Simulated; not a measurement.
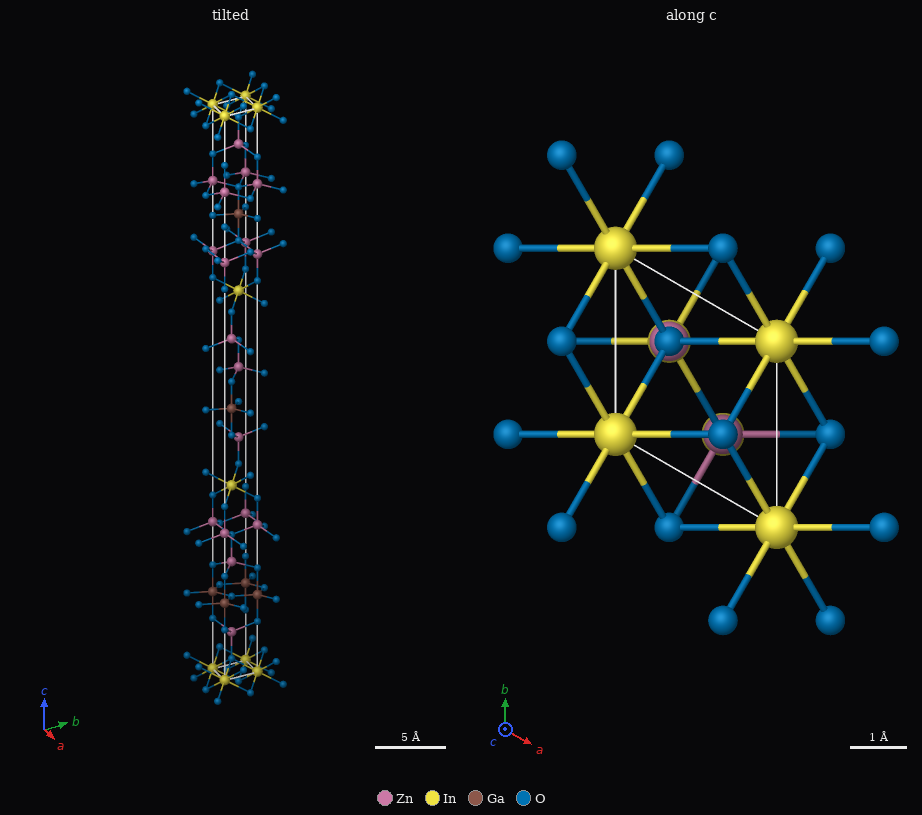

Crystal structure, ball-and-stick style, seen slightly off an axis and along the c axis. The conventional unit cell is outlined; an atom on or near a face, edge or corner is repeated at each equivalent position. Some atoms of the next cells are drawn as well.

The cell is given by a = 3.34 Å, b = 3.34 Å, c = 42.12 Å, α = 90.00°, β = 90.00°, γ = 120.00°.

Treated as bonds: Ga–O up to 2.44 Å, In–O up to 2.70 Å, O–Zn up to 2.44 Å (cut-off distances).

The composition is Zn$_{3}$InGaO$_{6}$.

### What are the crystal system and the lattice centring?

Rhombohedral (trigonal R) lattice; the crystal system is trigonal.

### Give the coordination environment of In.

Six O in a distorted octahedral arrangement at about 2.2 Å.

### What is the coordination of Ga?

Each Ga has five O in a trigonal bipyramidal arrangement at about 1.9 to 2.0 Å.

### Does the bonding give isolated units, chains, sheets or a framework?

The bonds build a three-dimensional framework.

The initial geometry was a structure listed in the Materials Project. Earlier steps of the study, as a rule a relaxation of our own, may have changed the cell and positions, so they can lie some per cent off the listed ones. It was set up as input for a calculation with the program.
